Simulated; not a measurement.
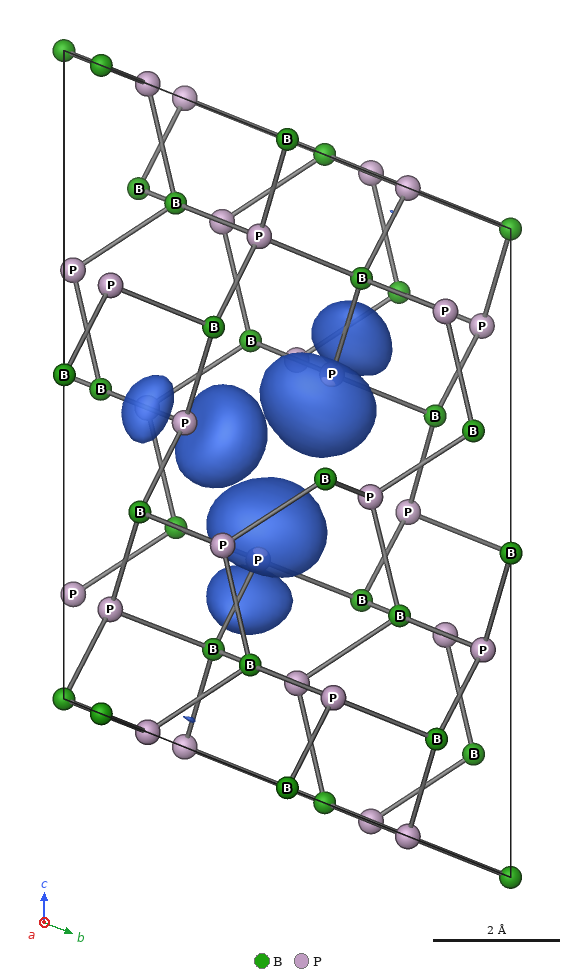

Figure 1: A boron vacancy in BP (48-site supercell, relaxed). Spin density (up less down): blue surfaces at +0.03, none at −0.03 e/Å³, in the supercell (defect at the centre) seen along the a axis.

Host space group P6_3mc; k mesh 2×2×2, Gaussian smearing of 0.05 eV; spin-polarised. The host cell comes from a database of computed structures, not from a measurement. Periodic copies of the defect are only 7.6 Å apart, so its states may overlap. The defect started at one place with small seeded moments; other sites and spin states weren't tried.

Method: DFT PBE, scalar-relativistic, plane waves, PAW.

Core electrons are frozen (PAW), so the fields are smoothed inside the atomic spheres.

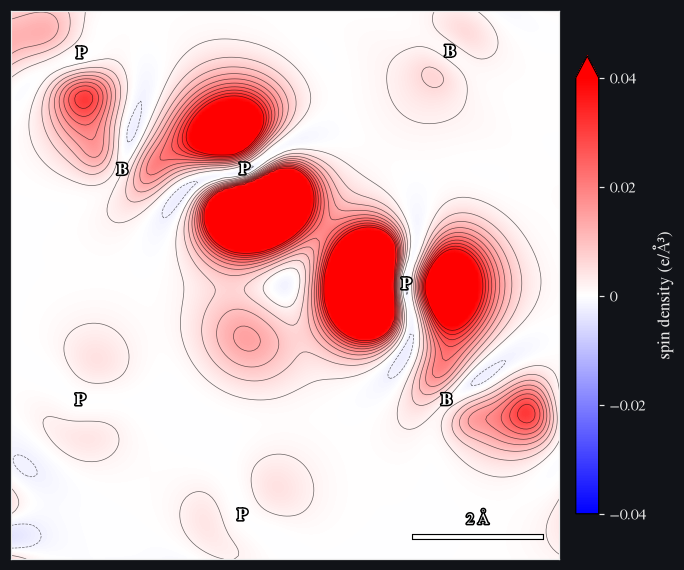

Also shown: a map on a plane through the defect site (centre) and two of its neighbours; periodic copies of the defect may show near the edges.

How large is the moment, and where does it sit?

Answer. The supercell carries 1.6 μB, not a whole number, so levels are partly filled under the smearing.
- The unpaired spin is partly localised: about 60 % of it stands above the even share that like atoms far from the site hold, and about 60 % lies on the four atoms within 2.0 Å of the site, out of 47. The largest shares are on two P atoms 1.9 Å from the site (45 % together) and one P atom 1.9 Å from the site (15 %).
- Shares are sums over atomic cells sized by the Bader volumes.
- The cell has no gap at its Fermi level, so the moment rests on partly filled levels; PBE's spreading of carriers and the small cell can cause this, and an isolated defect may keep a whole moment.

Run times: 3 timed runs behind this (inputs of 47 to 48 atoms) needed 4.4 s to 3.1 min of wall time each, on 4 threads of Arm Neoverse V2. Launch command: `dft run input.yaml --threads 4 --pin off --max-ram 10240MiB --backend cpu --events-out ev --progress --plain --runs-dir out`. The machines were shared, and the program was a development build.
